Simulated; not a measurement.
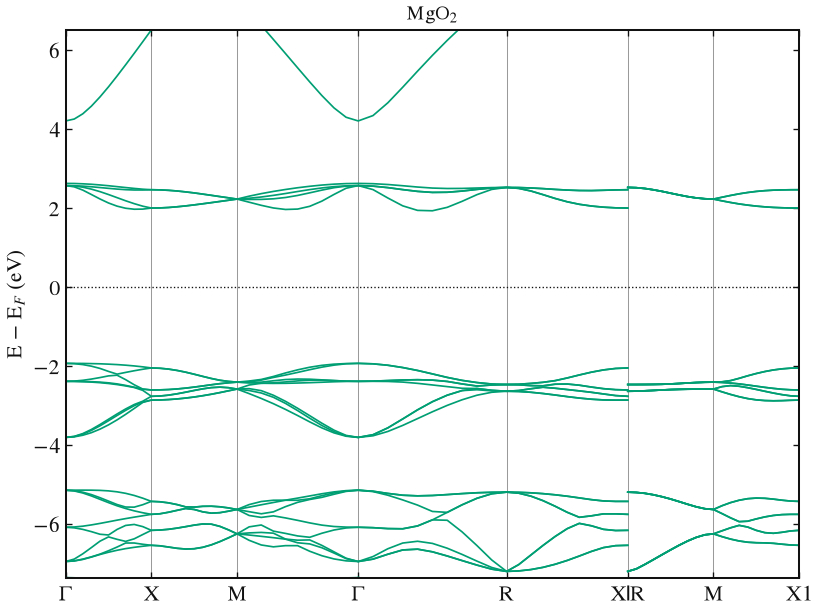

Band structure. Energies are counted from the Fermi level.

### Which Bravais lattice do the labels of the path belong to?

A simple cubic lattice: the path Γ–X–M–Γ–R–X|R–M–X1 runs through the special points of its Brillouin zone.

Input of the run:

```
crystal:
  lattice:
    - [4.895154244, 0.0, 0.0]
    - [0.0, 4.895154244, 0.0]
    - [0.0, 0.0, 4.895154244]
  atoms:
    - { symbol: Mg, position: [0.0, 0.5, 0.5] }
    - { symbol: Mg, position: [0.5, 0.5, 0.0] }
    - { symbol: Mg, position: [0.5, 0.0, 0.5] }
    - { symbol: Mg, position: [0.0, 0.0, 0.0] }
    - { symbol: O, position: [0.4114953874, 0.0885046126, 0.9114953874] }
    - { symbol: O, position: [0.0885046126, 0.9114953874, 0.4114953874] }
    - { symbol: O, position: [0.9114953874, 0.4114953874, 0.0885046126] }
    - { symbol: O, position: [0.5885046126, 0.5885046126, 0.5885046126] }
    - { symbol: O, position: [0.4114953874, 0.4114953874, 0.4114953874] }
    - { symbol: O, position: [0.0885046126, 0.5885046126, 0.9114953874] }
    - { symbol: O, position: [0.9114953874, 0.0885046126, 0.5885046126] }
    - { symbol: O, position: [0.5885046126, 0.9114953874, 0.0885046126] }
basis:
  ecutwfc: 420
kpoints:
  mp_grid: { grid: [6, 6, 6] }
  band_path:
    path:
      - [[0.0, 0.0, 0.0], [0.0, 0.5, 0.0], [0.5, 0.5, 0.0], [0.0, 0.0, 0.0], [0.5, 0.5, 0.5], [0.0, 0.5, 0.0]]
      - [[0.5, 0.5, 0.5], [0.5, 0.5, 0.0], [0.5, 0.0, 0.0]]
    npoints: 10
hamiltonian:
  xc: pbe
scf:
  occupations: { method: gaussian, width: 0.02 }
  n_extra_bands: 30
output:
  forces: true
  stress: true
  eigenvalues: true
  populations: true
  dos: { projected: true, de: 0.02, nscf_kmesh: { grid: [9, 9, 9] } }
  bader: false
  write_density: true
  write_potential: true
  elf: true
  volumetric_format: npy
```

Launched with:
```bash
dft run input.yaml --threads 1 --pin off --max-ram 2560MiB --backend cpu --events-out ev --progress --plain --runs-dir out
```

### Read off the fundamental gap and say whether it is direct.

The bands leave a gap. The gap along this path is 3.86 eV and indirect, from the valence-band top at Γ to the conduction-band bottom between Γ and R; the smallest direct gap is 3.97 eV, between Γ and X.

### How many bands meet at the valence-band top?

Two bands meet at the valence-band top at Γ: it is doubly degenerate (spin aside).

### How much do the top valence band and the lowest conduction band disperse along the path?

The top valence band spans 0.5 eV and the lowest conduction band 0.6 eV.

The PBE single point behind this (12 atoms in its input) took 97 s of wall time on one thread of Intel Xeon at 2.5 GHz (Skylake/Cascade Lake), with a peak memory of 0.6 GiB. The host was shared with other jobs. The program was a development build.
